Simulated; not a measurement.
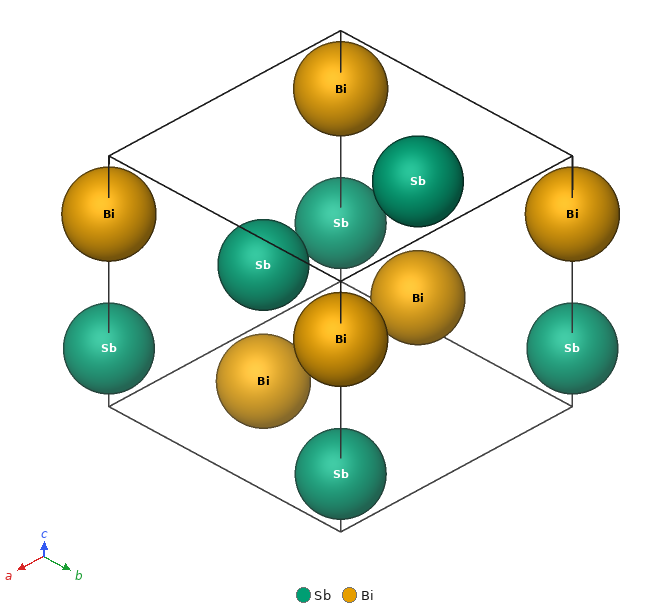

Spheres-only drawing of the structure, looking along [111]. Lines trace the edges of the conventional unit cell.

Cell constants: a = 4.453 Å, b = 4.453 Å, c = 11.925 Å, α = 90.00°, β = 90.00°, γ = 120.00°.

**What ratio of elements does the structure have?**

BiSb. The cell holds 3 Bi, 3 Sb, counting shared atoms by their share.

**What lattice type does the structure have?**

Rhombohedral (trigonal R) lattice; the crystal system is trigonal.

Provenance: a structure listed in the Materials Project. Earlier steps of the study may have refined or changed the cell and positions. It was run through an electronic-structure code as a DFT input.

Cost: the PBE+D3(BJ) single point behind this (16 atoms in its input) took 9.1 s on 4 threads (processor not recorded). The program was a development build.
